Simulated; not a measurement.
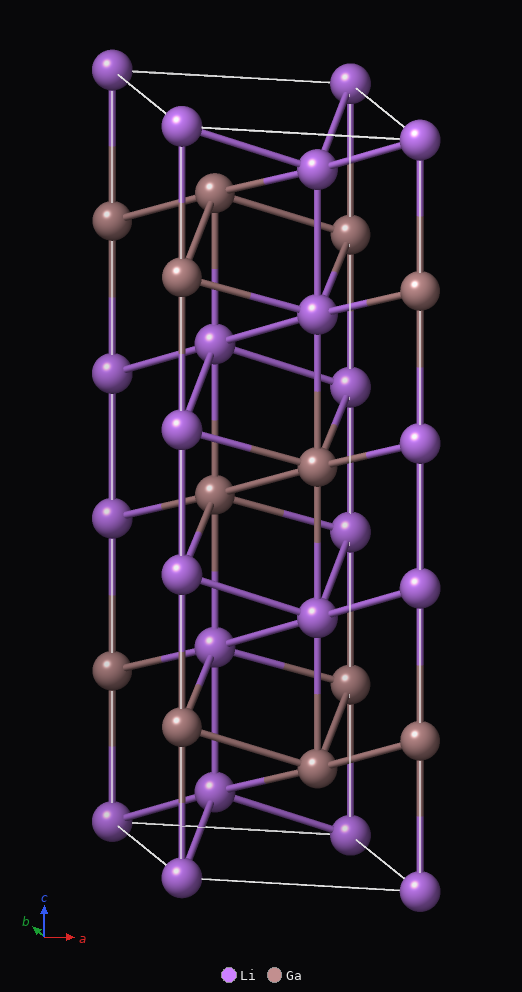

The structure above is drawn in ball-and-stick style and viewed slightly off an axis. The wireframe shows the conventional unit cell. Cell: a = 4.37 Å, b = 4.37 Å, c = 13.82 Å, α = 90.00°, β = 90.00°, γ = 120.00°.

It goes back to a structure as deposited in the Crystallography Open Database. Earlier steps of the study may have refined or changed the cell and positions. A calculation with the program used it as input.

### Characterise what is shown.

The compound is Li$_{3}$Ga$_{2}$. The atoms follow space group R-3m (No. 166); the Bravais lattice is rhombohedral (trigonal R). Content of the cell: 9 Li, 6 Ga (Z = 3). The coordination shell of Ga holds five Li and three Ga in a cubic arrangement (about 2.7 to 2.8 Å to Li, 2.7 Å to Ga). Li takes two kinds of site: 6c with four Li and four Ga in a cubic arrangement (about 2.7 Å to Li, 2.7 to 2.8 Å to Ga); 3a with six Li and two Ga in a cubic arrangement (about 2.7 Å to Li, 2.8 Å to Ga). The bonds build a three-dimensional framework.

All computed values are from the program, DFT LDA, scalar-relativistic, plane waves, PAW. Settings: an energy cutoff of 420 eV, k-points about 0.14 Å⁻¹ apart, Gaussian smearing of 0.1 eV, no spin polarisation.

### What is the band gap, if any?

A metal: bands cross the Fermi level.

### How are the electrons shared out in a Bader analysis?

Li +0.80 e; Ga -1.20 e.

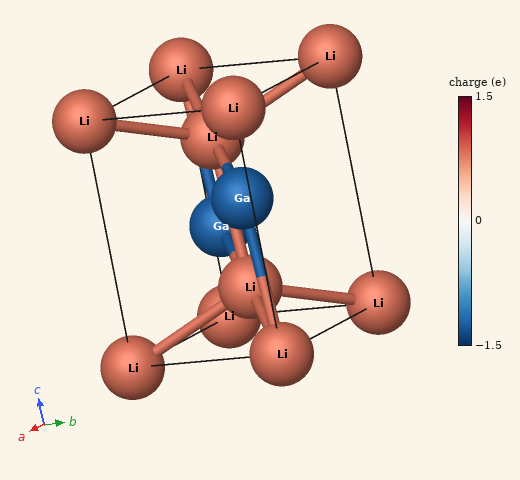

The atoms coloured by those charges. The run's cell of 5 atoms is drawn in a reduced setting, so axes and origin can differ from the first picture.

### Is this the optimised geometry for these settings?

No. The largest force is 0.10 eV/Å, on Ga. The pressure is -3.7 GPa, so the cell would contract.

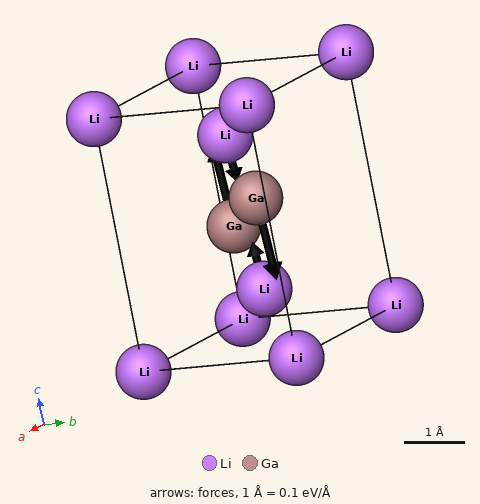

The forces as arrows. The run's cell of 5 atoms is drawn in a reduced setting, so axes and origin can differ from the first picture.

Time and hardware: the LDA single point behind this (5 atoms in its input) needed 1.7 min of wall time on one thread (processor not recorded). The program was a development build.
